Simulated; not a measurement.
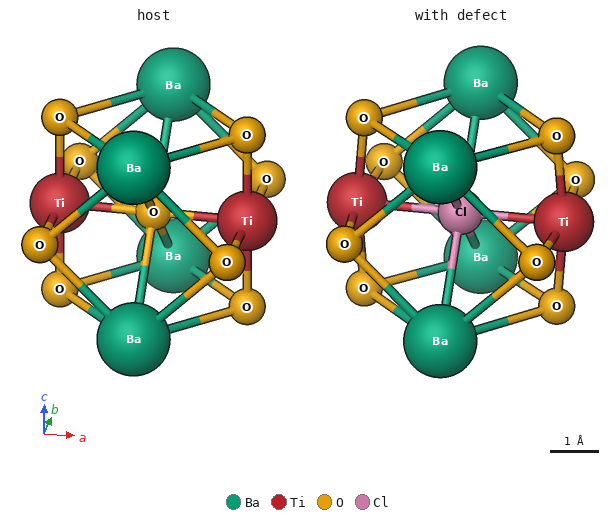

Left: perfect BaTiO3. Right: the same region with one point defect, after relaxing the atoms in a supercell of 20 sites. The picture is a ball-and-stick view of the atoms within 3.8 Å of one point, seen from a free direction.

Computed with DFT, PBE, plane-wave PAW, default files, scalar-relativistic. Set-up: plane-wave cutoff 420 eV; k-point mesh 3 × 3 × 3; occupations fermi dirac; smearing width 0.01 eV; no spin polarisation. A uniform background neutralises the charged cell. The axes drawn are those of the host's conventional cell.

What kind of defect was made?

An oxygen atom is replaced by chlorine.

The charge state of the cell is +1.

What does the relaxation do around it?

In the host the O atom has 2 Ti at 2.00 Å; the Cl atom ends with 2 Ti at 2.21 Å. Of the host's atoms, a titanium atom moves furthest from its site, by 0.21 Å. Relaxing the atoms from the host's sites lowers the energy by 2.19 eV.

Limits of the set-up: the periodic images lie only 6.9 Å apart, so the values are limited by the cell's size; the cell is charged, on a uniform background, and energies carry no finite-size correction.

Run time: the run behind this (20 atoms in its input) took 71 s on one thread of Arm Neoverse V1, with a peak memory of 0.7 GiB. Command: `dft run input.yaml --threads 1 --pin off --max-ram 3072MiB --backend cpu --events-out ev --progress --plain --runs-dir out`. The machine was shared, and the program was a development build.
